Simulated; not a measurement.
A series of calculations on CaC2

Part 1: Relaxation

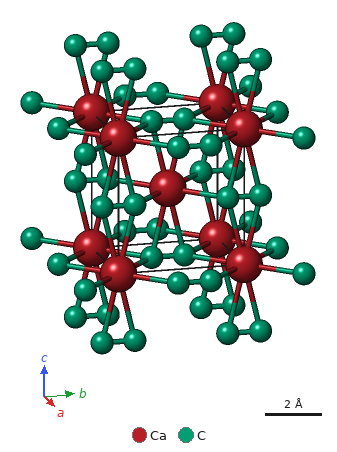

Starting structure of a crystal of CaC2 (set up in Immm). A ball-and-stick model of the conventional cell (2 times the calculation's cell), seen slightly off an axis. Lengths and directions refer to the drawn axes.

Case: relaxed at 10 GPa.

Theory: DFT PBE, scalar-relativistic, plane waves, PAW.

The input:
```yaml
crystal:
  lattice:
    - [-1.8001247181, 2.3566136443, 2.5461436408]
    - [1.8001247181, -2.3566136443, 2.5461436408]
    - [1.8001247181, 2.3566136443, -2.5461436408]
  atoms:
    - { symbol: Ca, position: [0.0, 0.0, 0.0] }
    - { symbol: C, position: [0.3697915564, 0.5, 0.8697915564] }
    - { symbol: C, position: [0.6302084436, 0.5, 0.1302084436] }
basis:
  ecutwfc: 420
kpoints:
  mp_grid: { grid: [10, 10, 10] }
hamiltonian:
  xc: pbe
scf:
  occupations: { method: gaussian, width: 0.02 }
output:
  forces: true
  stress: true
  eigenvalues: true
relax:
  adjacent_minimum: "off"
  f_tol: 0.008
  max_steps: 50
  cell: { stress_tol: 0.08, p_target: 10.0 }
```

Question: Predict the outcome.

Answer: After 2 accepted moves (3 points after the start) the energy has fallen by 10.9 meV per atom. With the target pressure of 10 GPa, the enthalpy E + pV changes by −7.0 meV per atom. Largest force component: 1.9 eV/Å at the start, 0.0063 eV/Å at the end. The pressure goes from 12.90 to 9.97 GPa. The SCF was repeated once at an unchanged geometry on a basis and grid sized afresh for the cell, which shifted the energy by 0.1 meV per atom at most. The largest moves relative to the cell, 0.005 Å, are those of C2 and C3. C2 goes along −b. Ca stays in place. The volume changes by +0.4 %, with a 3.600 → 3.590 Å (−0.3 %), b 4.713 → 4.756 Å (+0.9 %), c 5.092 → 5.084 Å (−0.2 %). Near-neighbour distances that change, for instance: C2–C3 1.227 → 1.249 Å. The space group stays Immm (No. 71).

Step by step:

```csv
step,"E − E(0), meV/atom","largest force component, eV/Å","pressure, GPa","volume, Å³/atom",note
0,0.00,1.8512,12.90,14.402,
1,-9.15,0.2250,10.40,14.439,
2,-10.81,0.0073,9.97,14.464,
3,-10.90,0.0063,9.97,14.464,"same geometry, new basis"
```

The end point in the same view:

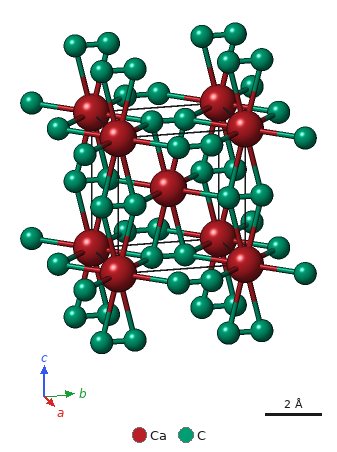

Part 2: Relaxation

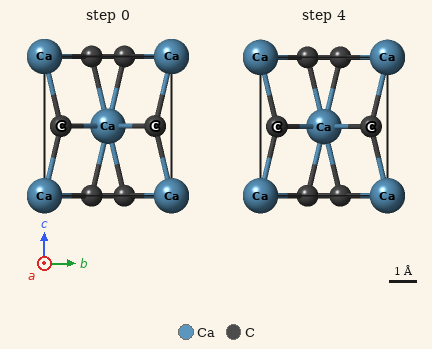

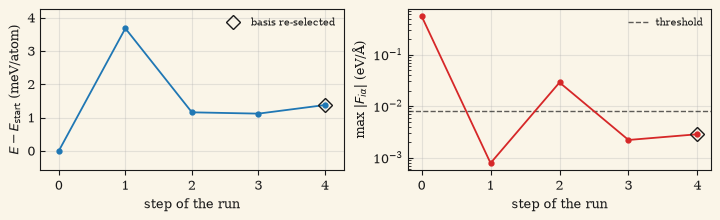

First and last geometry of a relaxation of crystalline CaC2 (set up in Immm), with the history of the run. Style: ball-and-stick. Shown: the conventional cell (2 times the calculation's cell), along the a axis. Lengths and directions refer to the drawn axes.

Case: relaxed at 2 GPa.

Level of theory: DFT PBE, scalar-relativistic, plane waves, PAW. Set-up: plane-wave cutoff 420 eV; k-point mesh 10 × 10 × 10; occupations gaussian; smearing width 0.02 eV; target pressure 2 GPa; no spin polarisation; cell and atoms relaxed; force threshold 0.008 eV/Å; at most 50 steps.

**Did the run converge, and what did it change?**

It converged. The energy rises by 1.4 meV per atom in 3 accepted moves (4 points after the start). With the target pressure of 2 GPa, the enthalpy E + pV changes by −1.3 meV per atom. The largest force component goes from 0.56 to 0.0028 eV/Å. The pressure goes from 1.83 to 1.98 GPa. At 1 point the geometry stayed and the basis and grid were re-selected for the new cell (energy shift of 0.3 meV per atom at most each time). No atom moves by more than 0.005 Å relative to the cell. The volume changes by −1.3 %, with a 3.763 → 3.739 Å (−0.6 %), b 4.856 → 4.854 Å (0.0 %), c 5.322 → 5.287 Å (−0.6 %). Among the contacts that change: C–Ca 2.733 → 2.717 Å, C–Ca 2.606 → 2.595 Å, C–C 1.249 → 1.255 Å. The space group stays Immm (No. 71).

Part 3: A change

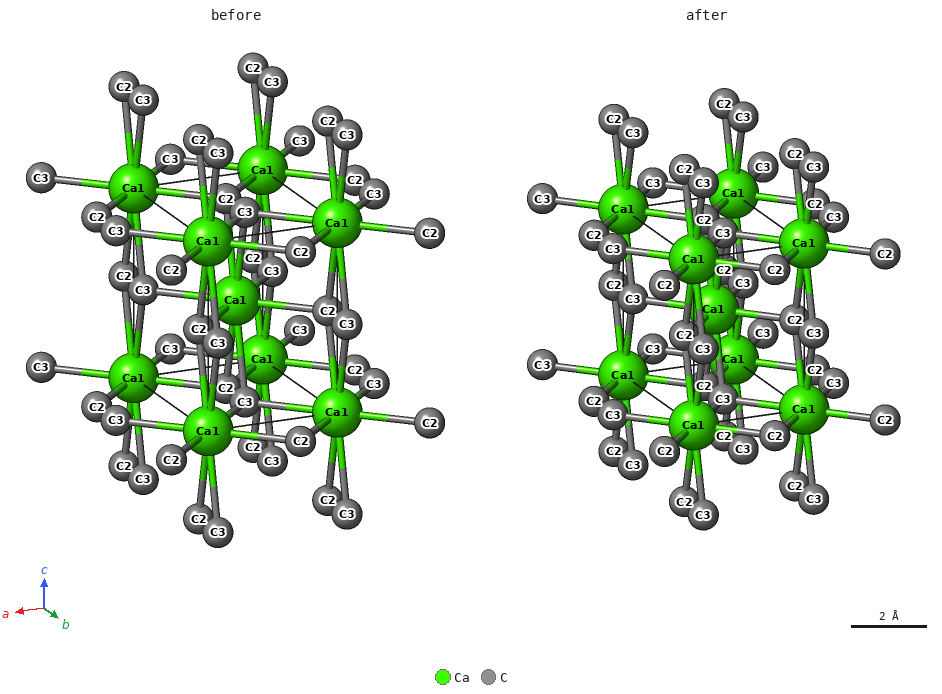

Left: solid CaC₂ (set up in Immm). Right: the same structure after one change, at the same scale. The picture is a ball-and-stick view of the conventional cell (2 times the calculation's cell), seen from a free direction. Lengths and directions refer to the drawn axes.

All numbers below come from DFT PBE, scalar-relativistic, plane waves, PAW. Set-up: plane-wave cutoff 420 eV; k-point mesh 10 × 10 × 10; occupations gaussian; smearing width 0.02 eV; no spin polarisation.

The crystal is put under a hydrostatic pressure of 40 GPa. Cell and atoms are relaxed at that pressure.

**How do the computed properties respond?**

The volume changes by −29.4 %, with a 3.787 → 3.236 Å (−14.6 %), b 4.887 → 4.614 Å (−5.6 %), c 5.356 → 4.691 Å (−12.4 %). The largest moves relative to the cell, 0.024 Å, are those of C2 and C3. C3 goes along +b. Ca stays in place. Among the bonded contacts that change: C–Ca 2.751 → 2.425 Å, C–Ca 2.623 → 2.339 Å, C–C 1.257 → 1.234 Å. The space group stays Immm (No. 71). It costs 453 meV per atom. The pressure goes from 0.0 to 40.0 GPa.

Cost: 4 of the runs behind this (inputs of 3 atoms) took 21 to 35 s of wall time each, on one thread (processor not recorded). Of these: PBE cell relaxation, 25 s. The program was a development build.
